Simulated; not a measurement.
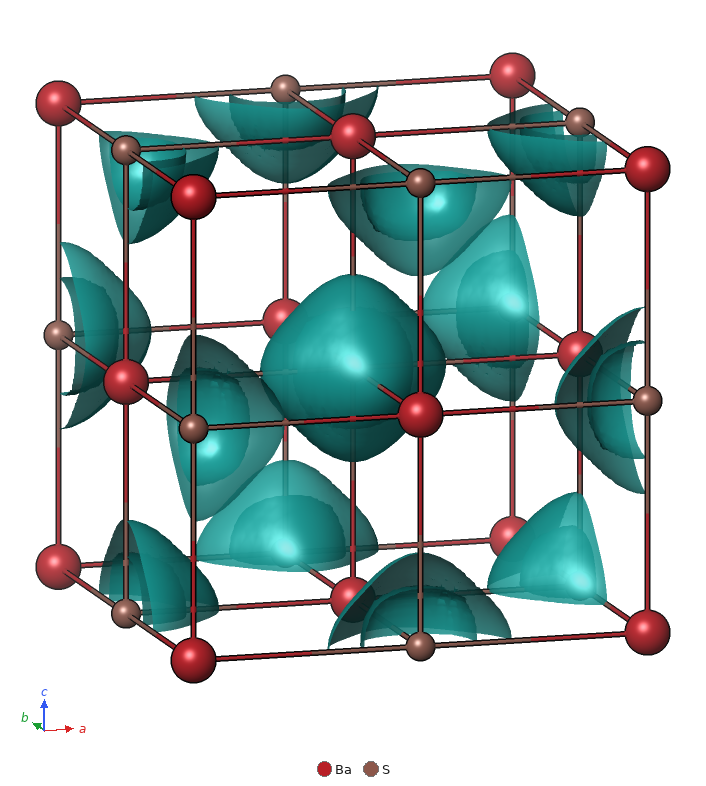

Figure. BaS. Bonding charge density, ρ(crystal) − Σ ρ(neutral atoms): teal surfaces at +0.04, none at −0.04 e/Å³, in the conventional cell seen slightly off an axis (the regions close to the nuclei are left out). Cores are masked to 1.0 Å (Ba) and 0.7 Å (S).

Space group Fm-3m.

Method: DFT PBE, scalar-relativistic, plane waves, PAW.

The plotted fields are those of the smooth pseudo-waves, so they aren't physical inside the PAW spheres.

Where does charge go when the atoms form this crystal?

Answer. Ba–S (3.19 Å): Δρ is +0.02 e/Å³ at the midpoint.
Over the whole cell, outside the masked cores, the largest gain, 0.05 e/Å³, lies 1.1 Å from a sulfur nucleus, and the largest loss, 0.03 e/Å³, lies 2.0 Å from a barium nucleus and 2.6 Å from a sulfur one.
The rearranged charge, half the integral of |Δρ|, is about 0.27 e an atom.
Bader charges: Ba +1.41 and S −1.41 e.

Metal or insulator at this level?

Answer. It is gapped, with a Kohn–Sham gap of 2.2 eV on the k-point mesh.

Cost of the run: 9.2 s on 1 thread of Arm Neoverse V2 (shared host), peak memory 0.32 GiB.
